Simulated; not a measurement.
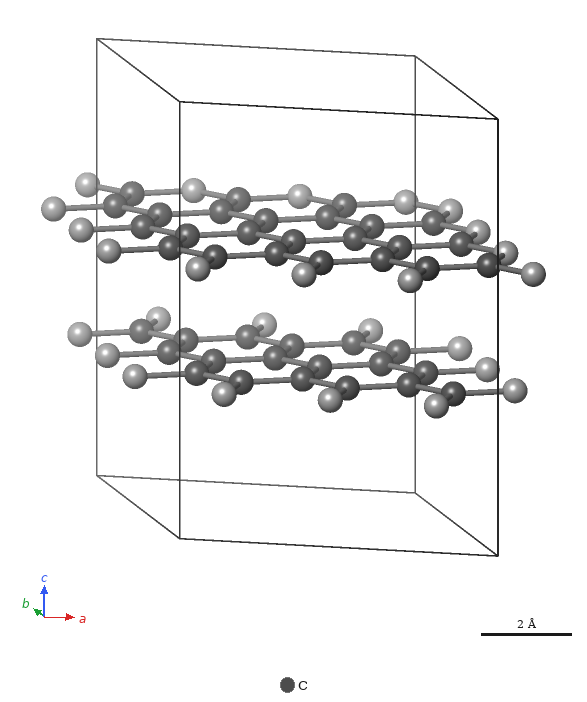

**Figure 1.** The structure as given in the input (ball-and-stick view of the 3 × 3 repeat of the cell, with the vacuum cut short, seen slightly off an axis; neighbours outside the cell are drawn fainter). An atom can appear more than once, as a periodic image.

Single-point calculation of C

- system: C (slab, 4 atoms in the cell)
- method: DFT PBE+D3(BJ), scalar-relativistic, plane waves, PAW, PAW set soft_1, no spin polarisation

The structure derives from an entry of the Crystallography Open Database. Figures and captions count atoms from 1; the log counts them from 0 in places.

**Output**
```
Warning: the atoms were moved onto the symmetric positions of the space group found under crystal.symmetry.tolerance 1.0e-5 (fractional; no operation is sought that the atoms, as they stand in a round, miss by more than twice it, and no atom is moved by as much as it), and the run uses the moved positions. Before a round's move an operation carried an atom to 3.32e-5 Å from where it should land, the largest such distance. Atom 0 (counting from 0) moved farthest, by 1.66e-5 Å; the longest move in fractions of the cell, of whichever atom, is 0.09 of the tolerance, in 1 round. To run the atoms as typed, lower crystal.symmetry.tolerance until the operations that they miss are no longer found, or set crystal.symmetry.detect: false (a key that needs symmetry detection or time reversal refuses this as the deck is read). The positions used, in the order of the run's atom list: position: [0.6666666667, 0.3333333333, 0.25714283]; position: [0.3333333333, 0.6666666667, 0.25714283000000004]; position: [1.0, 0.3333333333, 0.4274297951]; position: [1.3333333333, 0.0, 0.42742979509999995]; The lattice was moved too: crystal.lattice keeps the space group found at crystal.symmetry.tolerance 1.0e-5 only nearly: the operation that it misses by the most changes a squared length by the fraction 5.16e-12. The run uses the lattice that is a stretch of the typed one, with no rotation, onto the one that keeps every operation to a double's rounding (on a very oblique basis the stretch itself rounds by more); the deck's lattice vector that moved farthest moved by 3.18e-12 Å. To run the lattice as typed, set crystal.symmetry.detect: false, as for the atoms. crystal.lattice made exact, in Å and degrees: [[2.4656524409027534, 1.5895404741814452e-12, 0.0], [-1.2328262205, 2.1353176506968206, 0.0], [0.0, 0.0, 17.5000663885]]. Pasted over the deck's crystal.lattice, beside positions in fractional coordinates, it runs the same cell (given as lengths and angles, that cell in the form's own orientation, a rigid turn of the misfit's size from the one run here, for which a checkpoint.post_process_only pass over this run's state can be refused: where this run relaxes nothing, give such a pass this deck's own crystal.lattice, as typed; behind a relaxation, as crystal.lattice, the state's own cell, identity.cell in its checkpoint.json), and a matrix so pasted ends this notice, except on a very skew basis of the lattice, where the rounding of the pasted numbers themselves can read as a misfit: the cell is then moved again, and that move is told again. The lattice as run is in this notice's lattice.as_run_ang field (Run.prep()["deck_notices"] in Python, the deck_notice line of an events file, deck_notices of dft run --dry-run=json, or deck_notices in record.json in the deck's checkpoint.write directory).
Engine: dft, aarch64-unknown-linux-gnu
Pseudopotentials: kind: paw
Pseudopotential: C, paw, valence charge 4, recommended cutoff 420 eV (normal), [file]
Functional definition: PBE
  parameter kappa = 0.804
  parameter beta = 0.06672455060314922
  exchange = pbe_x(kappa = kappa, mu = beta*pi^2/3)
  correlation = pbe_c(beta = beta)
Crystal: 4 atoms, lattice volume = 92.137 Å³
Basis set: ecut = 420 eV, 1745 PW (Γ), exchange–correlation on 36×36×240 points (8 copies of the dense FFT grid, shifted against one another)
Bands: 12, of which v1, the nominal top of the filled ones, is band 8 counted from 1 (7 counted from 0)
Symmetry: 2 space group operations
k-points: 64 of 225 (time reversal used)
Non-local potential: C, projectors of the file, l = 0: 2, l = 1: 2, l = 2: 1
PAW form: soft (Blöchl's): semilocal exchange-correlation on the pseudo side does not see the compensation charge
PAW one-centre angular grid: C, 110 points (default); XC on 64 Gauss nodes
Initial density: superposition of atomic densities (neutral atoms: chi_scale 0, normalization atom)
Initial wavefunctions: pseudopotential atomic-orbital guess
Functional: x = pbe(κ = 0.804, μ = 0.2195149727645171), c = pbe(β = 0.06672455060314922)
SCF iter   1: F=—  HF=-1006.326229 eV  |F-HF|=—  |Δ(HF+E_count)|=         —  Δρ=7.89e-2  dr2=5.04e0  ethr=3.10e-3  p=0.000 e·Å  D=4.31e-7 V/Å  ΔV_dip=-0.00 eV  dr2_dipole=6.23e-11  V_vac-E_F(+/−)=8.34/8.34 eV  ⟨swp⟩=6.5  Hψ=5432  notcnv=0
efield: sawtooth ramp at fractional position 0.8223 (placed from the atoms, in the widest stretch of the axis that holds none; the zero of the levels goes with the place), width 0.0400; the density the first Hamiltonian is built on has a dipole p = 0.000 e·Å; the dipole correction subtracts the counter field D = 4.31e-7 V/Å, which shifts the + side's vacuum level by -0.00 eV against the − side's; the planar-averaged density in the ramp window peaks in size at 1.1e-6 e/Å³
preconditioner: auto → none  [insulator: Δε(μ)=0.609 eV  Ē_g=16.300 eV  σ=0.100 eV  W_gap=1.00  n_scr=10 (ndim 8)  ℏωp=15.5 eV  f_vac=0.596  D(μ)=0.00/eV (n_scr^D=0)  ε∞_Penn≈1.9]
SCF iter   2: F=—  HF=-1004.284275 eV  |F-HF|=—  |Δ(HF+E_count)|=    2.04e0  Δρ=2.87e-2  dr2=4.54e-1  ethr=3.10e-3  p=0.000 e·Å  D=8.25e-6 V/Å  ΔV_dip=-0.00 eV  dr2_dipole=9.12e-10  V_vac-E_F(+/−)=5.16/5.16 eV  ⟨swp⟩=3.3  Hψ=2353  notcnv=0
SCF iter   3: F=—  HF=-1004.150913 eV  |F-HF|=—  |Δ(HF+E_count)|=   1.33e-1  Δρ=5.61e-3  dr2=2.00e-2  ethr=2.84e-3  p=-0.000 e·Å  D=-4.29e-5 V/Å  ΔV_dip=0.00 eV  dr2_dipole=1.30e-8  V_vac-E_F(+/−)=4.45/4.45 eV  ⟨swp⟩=3.0  Hψ=1996  notcnv=0
SCF iter   4: F=—  HF=-1004.152133 eV  |F-HF|=—  |Δ(HF+E_count)|=   1.22e-3  Δρ=2.20e-3  dr2=1.27e-2  ethr=1.25e-4  p=0.000 e·Å  D=1.04e-4 V/Å  ΔV_dip=-0.00 eV  dr2_dipole=6.37e-8  V_vac-E_F(+/−)=4.19/4.19 eV  ⟨swp⟩=3.0  Hψ=1714  notcnv=0
SCF iter   5: F=—  HF=-1004.148910 eV  |F-HF|=—  |Δ(HF+E_count)|=   3.22e-3  Δρ=1.51e-4  dr2=2.04e-5  ethr=7.94e-5  p=-0.000 e·Å  D=-8.51e-5 V/Å  ΔV_dip=0.00 eV  dr2_dipole=4.38e-8  V_vac-E_F(+/−)=4.37/4.37 eV  ⟨swp⟩=2.1  Hψ=1130  notcnv=0
SCF iter   6: F=—  HF=-1004.148935 eV  |F-HF|=—  |Δ(HF+E_count)|=   2.52e-5  Δρ=6.37e-5  dr2=1.62e-6  ethr=1.28e-7  p=0.000 e·Å  D=1.93e-4 V/Å  ΔV_dip=-0.00 eV  dr2_dipole=2.23e-7  V_vac-E_F(+/−)=4.35/4.36 eV  ⟨swp⟩=2.5  Hψ=1493  notcnv=0
SCF iter   7: F=—  HF=-1004.148938 eV  |F-HF|=—  |Δ(HF+E_count)|=   3.12e-6  Δρ=2.75e-5  dr2=5.73e-6  ethr=1.01e-8  p=-0.000 e·Å  D=-6.06e-4 V/Å  ΔV_dip=0.01 eV  dr2_dipole=2.21e-6  V_vac-E_F(+/−)=4.36/4.35 eV  ⟨swp⟩=2.3  Hψ=1328  notcnv=0
SCF iter   8: F=-1004.148936 eV  HF=-1004.148937 eV  |F-HF|=6.65e-8  |Δ(HF+E_count)|=   1.48e-6  Δρ=4.02e-6  dr2=6.16e-8  ethr=6.25e-10  p=0.000 e·Å  D=5.35e-5 V/Å  ΔV_dip=-0.00 eV  dr2_dipole=1.73e-8  V_vac-E_F(+/−)=4.36/4.36 eV  ⟨swp⟩=11.3  Hψ=7693  notcnv=0
SCF 1 converged in 8 iterations: F = -1004.148936 eV  dr2 = 6.16e-8
  greatest PAW one-centre occupation: 0.673 electrons in one spin orbital (limit 2), on the C atom at site 3 (counted from 0), in its partial waves of l = 0
```

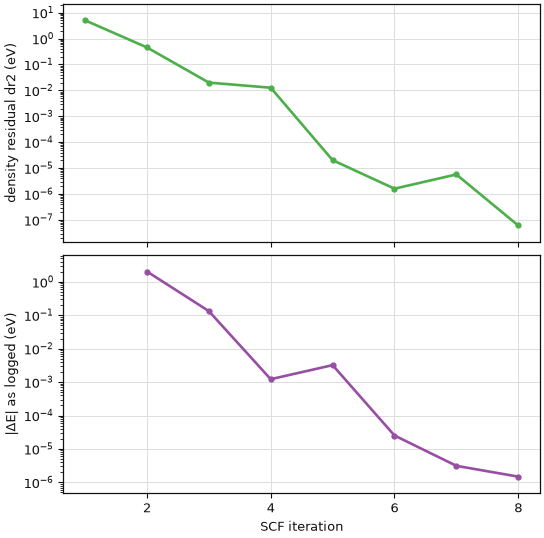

**Figure 2.** Convergence of the self-consistent field: density residual dr2 and size of the energy change against the SCF iteration. The residual comes down, with one marked jump up, by a factor of about 4, at step 7.

```
WARN: The output density's exchange-correlation potential varies sharply where the density is thin. Do not read a vacuum level from v_tot or v_xc, or from such a field of the output density. On a cell that repeats whose density bears no net charge and no dipole along the vacuum's axis use v_es (v_loc + v_h of the components); under efield.dipole_correction with no amplitude use v_es + v_field, which holds any external_charges[].barrier, or the levels of the report's work_function block, which leave it out; under a non-zero efield.amplitude the vacuum is tilted and has no level; on a cell that repeats and bears such a dipole with no correction it is tilted too, and efield.dipole_correction with no amplitude gives each side of its ramp a level where efield: is served; in a cell that repeats whose density bears a net charge (total_charge, or a fill off its count) it is curved and has none; of a slab under crystal.periodic whose density bears no net charge use v_es, which has a level on each side, short of where the two are joined; of another it falls or rises all the way out and has none; of a slab beside external_charges read slab_vacuum_level instead, which it has where they leave it neutral. The grid or the basis barely resolves most such structure, and the values can differ between equally converged runs; as a rule a tighter scf.convergence.dr2_threshold does not remove it. Where the density itself ripples (under the LDA too) a higher basis.ecutwfc lessens it. The files hold the spikes' plane waves up to the density's cutoff. Files: v_tot_of_output_density and the like, and their columns of v_z.tsv (output.write_potential); v_xc_of_output_density and the like, and their columns of v_comp_z.tsv (output.write_potential_components). Measured: with its Gaussian average of σ = 0.25 Å subtracted twice, the exchange-correlation potential is over 0.1 eV at 4 of the grid points where the equally averaged density (valence and model cores) is under 1e-3 e/Å³, and 0.136 eV at the most among them, at an averaged density of 4.4e-7 e/Å³. The input density's (outcome.potential() and, of a run that writes arrays, v_tot and v_xc) is over 0.1 eV, so measured, at 8 points of its own thin density, 0.139 eV at the most. See output.write_potential in the manual, Limitations
SCF converged after 8 iterations
Free energy (F): -1004.148936 eV
Harris-Foulkes:  -1004.148937 eV  (|F-HF|=6.65e-8)
Internal energy: -1004.148936 eV  (E = F + TS)
E sigma→0 (E₀):  -1004.148936 eV
Fermi energy:    -0.007141 eV
Dipole field:    D = -0.000208 V/Å  (p = -0.000106 e·Å, saw-weighted, corrected)
Work function:   Φ+ = 4.3578 eV   Φ− = 4.3542 eV
Levels:          The Fermi level and band energies are counted from a zero that moves with the ramp; work functions are not
--- Per-component energies (eV) ---
  E_band       = -145.922294
  E_kinetic    = 354.550284
  E_local      = -6636.963291  (includes V_loc(G=0)·N_el)
  E_nonlocal   = 93.792278
  E_hartree    = 3152.815179
  E_xc         = -188.003412
  E_vxc        = -231.556317  (∫ρ·V_xc dr)
  E_paw        = -400.409231  (= ΣΔE_a)
  E_vpaw       = -31.382362  (= ΣTr[D̂ρ^β])
  E_aug_tail   = 0.000065  (compensation charges beyond the density's cutoff)
  E_efield     = 0.000000  (sawtooth field / dipole correction)
  E_vefield    = 0.000000  (∫n·V_field dr)
  E_ewald      = 2620.587506
  E_disp       = -0.518313  (pairwise vdW)
  E_smearing   = -0.000000  (= −TS)
  E_closure    = 0.000000  (closes the sum)
  Σ components = -1004.148936   (vs F -1004.148936, Δ=0.00e0)
--- Forces (eV/Å), atoms counted from 1 ---
  atom   1  C      0.02266589     0.03148680    -0.18963281
  atom   2  C      0.01593542     0.03537264    -0.18963281
  atom   3  C     -0.02261337    -0.03151700     0.18980055
  atom   4  C     -0.01598783    -0.03534225     0.18980055
  max |Σ_I F_I| component: 3.35e-4 eV/Å
--- Band table (eV; the first three rows and the last of 64) ---
  k-point 0: bands = ["-19.6868", "-19.3276", "-8.4012", "-6.7129", "-3.0181", "-3.0172", "-2.9889", "-2.9879", "3.5471", "3.9530", "4.8754", "6.4707"]
  k-point 1: bands = ["-19.5808", "-19.2236", "-8.2732", "-6.5908", "-3.4495", "-3.4091", "-3.2349", "-3.2156", "3.6892", "4.0956", "5.0193", "6.6126"]
  k-point 2: bands = ["-19.2634", "-18.9122", "-7.8913", "-6.2271", "-4.5974", "-4.5202", "-3.8041", "-3.7769", "4.1154", "4.5231", "5.4509", "7.0371"]
  k-point 63: bands = ["-14.7615", "-14.4800", "-12.9333", "-12.7110", "-6.3910", "-6.3499", "-3.1751", "-1.8011", "1.2728", "2.5514", "7.2945", "7.5173"]
```

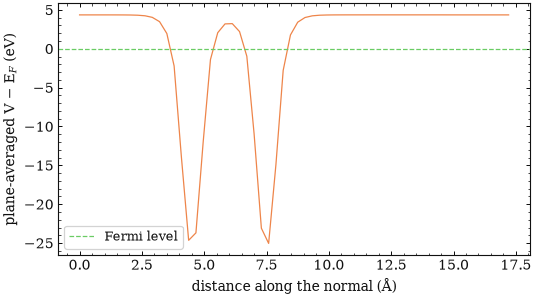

**Figure 3.** Plane average of the electrostatic potential energy of an electron across the cell, from the Fermi level. The vacuum level lies 4.36 eV above the Fermi level.

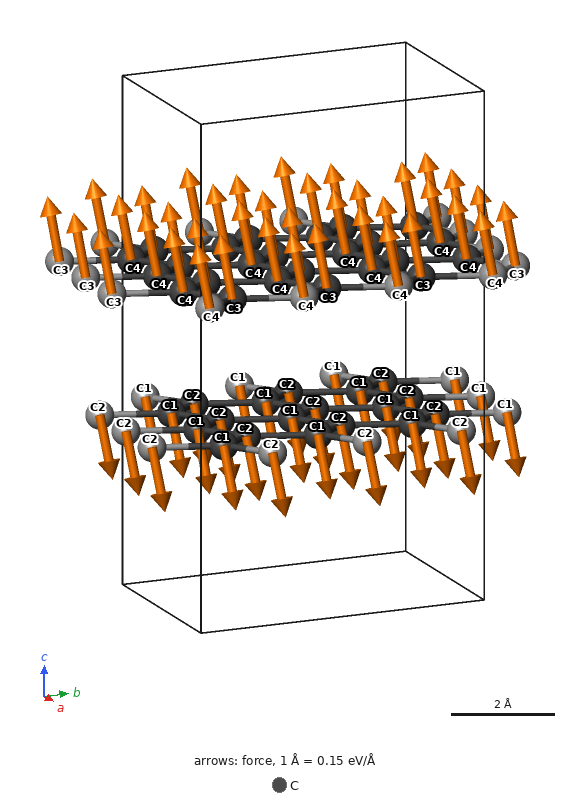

**Figure 4.** Forces on the atoms as orange arrows (ball-and-stick view of the 3 × 3 repeat of the cell, with the vacuum cut short, seen slightly off an axis; neighbours outside the cell are drawn fainter; atoms are numbered from 1 in the order of the input). The largest act on all 4 C atoms (0.19 eV/Å). The geometry is not a stationary point of this energy.

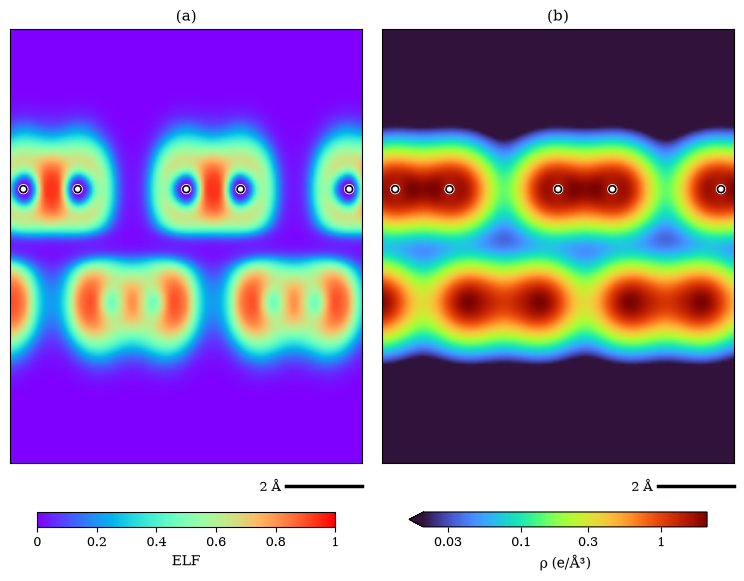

**Figure 5.** (a) electron localisation function; (b) valence electron density on the (110) plane of the calculation cell, a cut from vacuum to vacuum. Circles mark the nuclei in the plane (C). The section cuts through C sites. The density dies away to nearly zero in the vacuum. The plotted fields are those of the smooth pseudo-waves, so they aren't physical inside the PAW spheres.

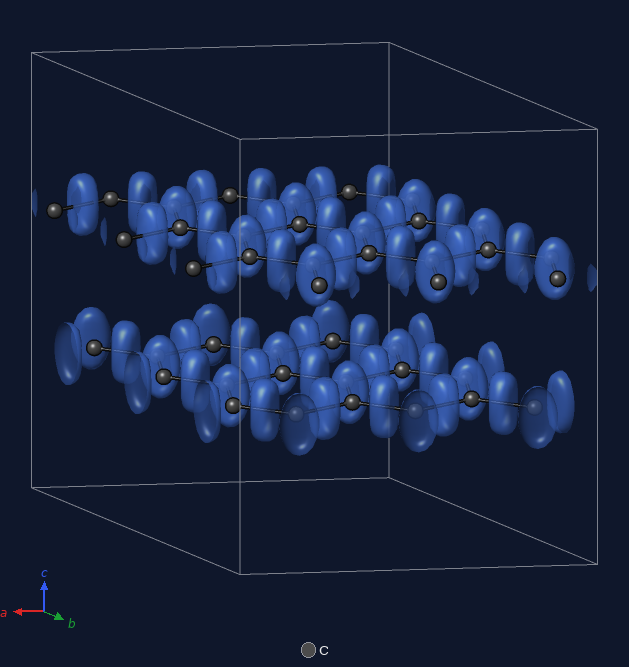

**Figure 6.** Isosurface of the ELF at 0.8 (blue), seen at an oblique angle. Only the valence region is drawn (cores and ρ < 0.01 e/Å³ removed). Sticks mark near contacts. The ELF exceeds this value in six regions between bonded C–C atoms (shared pairs), counted in one cell of 4 atoms. Profiles from the grid: C–C (1.42 Å): the ELF peaks at about 0.95 between the atoms (a shared electron pair).

This output came from the following input.

**The input**
```yaml
crystal:
  lattice:
    - [2.4656524409, 0.0, 0.0]
    - [-1.2328262205, 2.1353176507, 0.0]
    - [0.0, 0.0, 17.5000663885]
  atoms:
    - { symbol: C, position: [0.6666666667, 0.3333333333, 0.2571437784] }
    - { symbol: C, position: [0.3333333333, 0.6666666667, 0.2571418816] }
    - { symbol: C, position: [1.0, 0.3333333333, 0.4274307435] }
    - { symbol: C, position: [1.3333333333, 0.0, 0.4274288467] }
basis:
  ecutwfc: 420
kpoints:
  mp_grid: { grid: [15, 15, 1] }
hamiltonian:
  xc: pbe
  pseudopotentials: { kind: paw, paw: { folder: soft_1 } }
  dispersion: d3bj
scf:
  occupations: { method: gaussian, width: 0.1 }
output:
  forces: true
  eigenvalues: true
  write_density: true
  write_potential: true
  elf: true
  volumetric_format: npy
efield:
  axis: 3
  dipole_correction: true
  ramp_width: 0.04
```

Run as:
```bash
dft run input.yaml --threads 1 --pin off --max-ram 3072MiB --backend cpu --events-out ev --progress --plain --runs-dir out
```

**Key numbers**

```csv
quantity,value
outcome,converged
electrons treated,16
free energy,−1004.1489 eV
"vacuum level above the Fermi level, top face",4.36 eV
"vacuum level above the Fermi level, bottom face",4.35 eV
Fermi energy,−0.007 eV
gap on the k-point mesh,0.73 eV
vacuum level above the Fermi level (upper face),4.36 eV
largest force (length of the vector),0.194 eV/Å
hardware,"1 thread of Arm Neoverse V2, 24 GiB of memory available, shared host"
wall time,11 s
peak memory,0.36 GiB
```

Warnings of the run: the structure was made exactly symmetric; the exchange-correlation potential is rough where the density is thin.
